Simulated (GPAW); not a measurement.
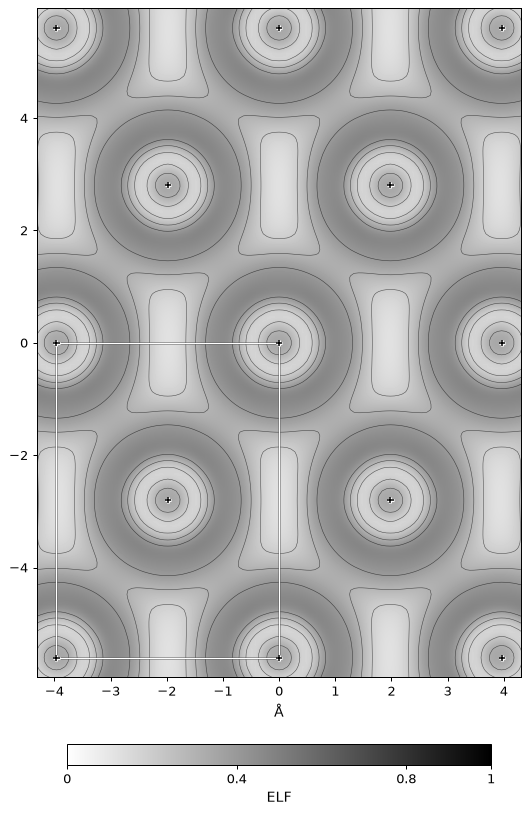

The ELF on a plane through atoms (crosses mark nuclei in the plane).

Computed with Kohn-Sham DFT of a periodic cell, PBE, GPAW PAW data sets (gpaw-data 1.2.1) (GPAW).

Candidates:
A. TaS₂, a = 3.35 Å, b = 3.35 Å, c = 5.86 Å, α = 90.00°, β = 90.00°, γ = 120.00°. Space group P-3m1; not relaxed (largest force 1.3 eV/Å); computed pressure about 9 GPa in this cell.
B. Bi, a = 3.96 Å, b = 3.96 Å, c = 3.96 Å, α = 90.00°, β = 90.00°, γ = 90.00°. Space group Im-3m; a cell that goes back to a database of computed crystals (as listed there, or changed since), not necessarily the ambient phase.
C. CdS, a = 5.83 Å, b = 5.83 Å, c = 5.83 Å, α = 90.00°, β = 90.00°, γ = 90.00°. Space group F-43m; computed pressure about 3 GPa in this cell.

### Which candidate gave the map?

Candidate B: Bi on the (101) plane of the conventional cell, which holds Bi. Bi–Bi (3.43 Å): the ELF is about 0.30 at the midpoint.

Wall-clock times: PBE band structure (2 runs), 22 to 60 s each; PBE single point (3 atoms), 41 s. They ran on one thread of Arm Neoverse V1. Each time covers all that its run computed. The hosts were shared, so the times are rough.
